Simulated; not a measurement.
Read the following structure.

```
CELL_PARAMETERS angstrom
2.96918 0.00000 0.00000
-1.48459 2.57139 0.00000
0.00000 0.00000 7.60524
ATOMIC_POSITIONS crystal
Co 0.00000 0.00000 0.00000
O 0.66667 0.33333 0.83333
Co 0.66667 0.33333 0.33333
O 0.33333 0.66667 0.16667
Co 0.33333 0.66667 0.66667
O 0.00000 0.00000 0.50000
```

Question: What does this file describe?

Answer: Composition: CoO. Space group: R-3m (No. 166). Lattice: rhombohedral (trigonal R). It has 6 atoms to the cell (3 Co, 3 O). Each Co has six O in an octahedral arrangement at 2.13 Å. O sits among six Co in an octahedral arrangement at 2.13 Å. The bonds build a three-dimensional framework.

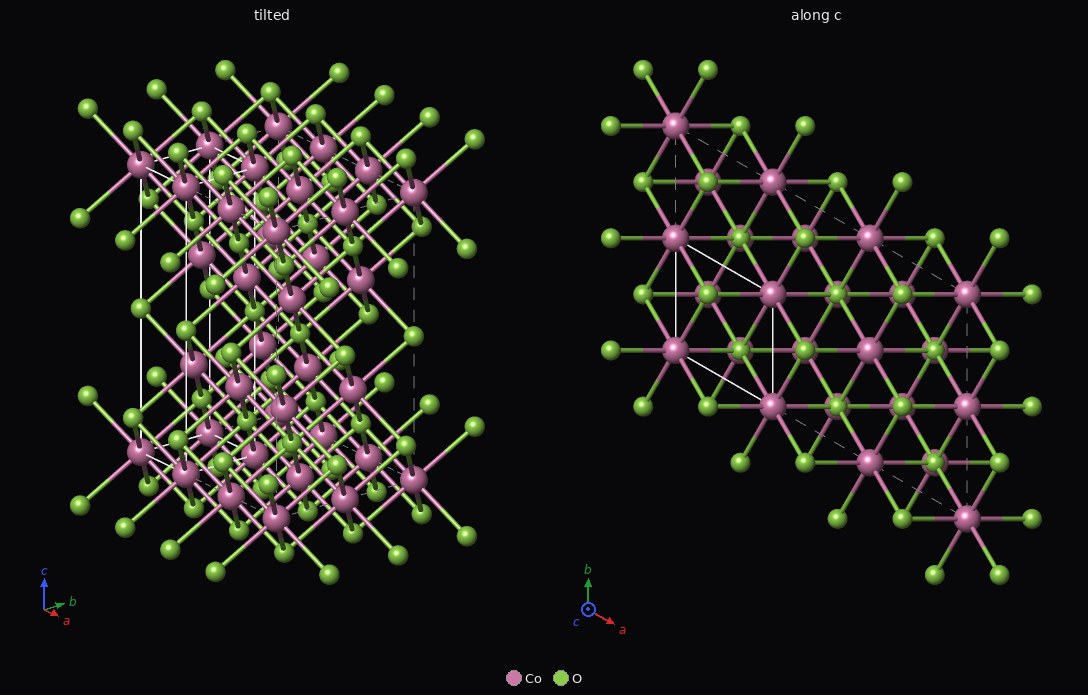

A ball-and-stick rendering, viewed slightly off an axis and along the c axis. The picture spans 3×2×1 cells, one conventional unit cell being drawn with solid lines. A few atoms beyond the faces are included.

The structure comes from a structure as deposited in the Crystallography Open Database. The cell was then strained or its atoms displaced on purpose. It was run through an electronic-structure code as a DFT input.

The run behind this (2 atoms in its input) took 18 s on one thread (processor not recorded). The program was a development build.
